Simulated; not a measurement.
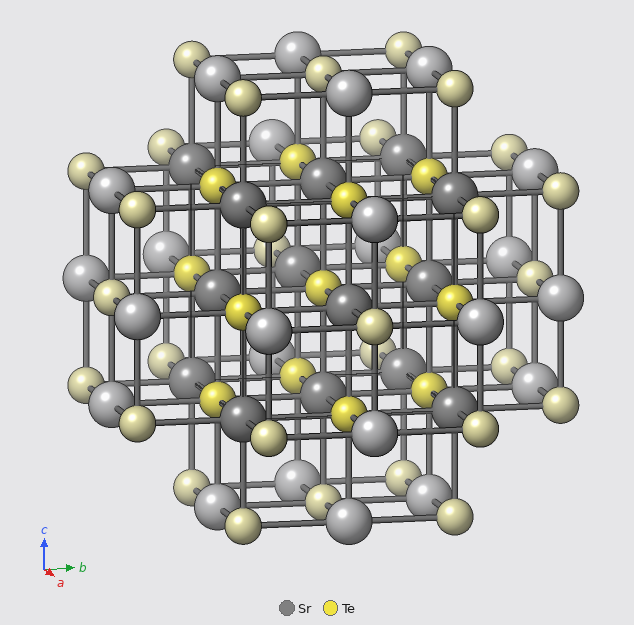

The figure gives a ball-and-stick picture of the atoms, viewed slightly off an axis. The parallelepiped is the conventional unit cell. Bonds that leave the box are completed with the atoms at their other ends, in fainter colours.

SrTe, rock salt (NaCl type), space group Fm-3m (No. 225), a = 6.705 Å, b = 6.705 Å, c = 6.705 Å, α = 90.00°, β = 90.00°, γ = 90.00°. The model was built from a structure listed in the Materials Project. Earlier steps of the study may have refined or changed the cell and positions. The program was used for an electronic-structure calculation on it.

This one geometry was computed with an electronic-structure code (DFT, plane waves, PAW) at six levels of theory: r2SCAN, PBE, PBE with spin-orbit coupling, PBE0, LDA and HSE06. It was relaxed beforehand with r2SCAN.

Question: Which level gives the highest pressure at this volume, and what does that say about its equilibrium volume?

Answer: Highest: r2SCAN (0.0 GPa), PBE (0.2 GPa), PBE with spin-orbit coupling (0.2 GPa), PBE0 (-0.1 GPa) and HSE06 (-0.1 GPa), which points to the largest equilibrium volume. Lowest, with the smallest volume: LDA (-2.7 GPa). Levels within 0.5 GPa of each other can't be told apart.

Question: How does the band gap change with the level of theory?

Answer: PBE with spin-orbit coupling: a gap of 1.49 eV, indirect; LDA: a gap of 1.65 eV, indirect; PBE: a gap of 1.77 eV, indirect; r2SCAN: a gap of 2.17 eV, indirect; HSE06: a gap of 2.49 eV, indirect; PBE0: a gap of 3.15 eV, indirect.

Question: Collect the results in a table.

Answer:
| level | cutoff (eV) | k-mesh of the run's cell | gap (eV) | pressure (GPa) |
| --- | --- | --- | --- | --- |
| r2SCAN | 500 | 6×6×6 | 2.17 | 0.0 |
| PBE | 420 | 6×6×6 | 1.77 | 0.2 |
| PBE with spin-orbit coupling | 420 | 6×6×6 | 1.49 | 0.2 |
| PBE0 | 420 | 4×4×4 | 3.15 | -0.1 |
| LDA | 420 | 6×6×6 | 1.65 | -2.7 |
| HSE06 | 420 | 4×4×4 | 2.49 | -0.1 |

Gaps are taken on the k-mesh, the band path or extra points of each run.

Run times: 6 timed runs behind this (inputs of 2 atoms) took 1 to 14 s of wall time each (median 3 s), on 2 threads of AMD EPYC 7R13 (Zen 3), plus one NVIDIA H100 GPU for 3 of the runs. Of these: LDA single point, 1 s on 2 threads; PBE band structure, 1.5 s on 2 threads; r2SCAN single point, 2.2 s on 2 threads; HSE06 single point, 13 s on one NVIDIA H100 GPU, with 2 threads; PBE0 single point, 14 s on one NVIDIA H100 GPU, with 2 threads. Each time covers all that its run computed. The hosts were shared with other jobs. The program was a development build.
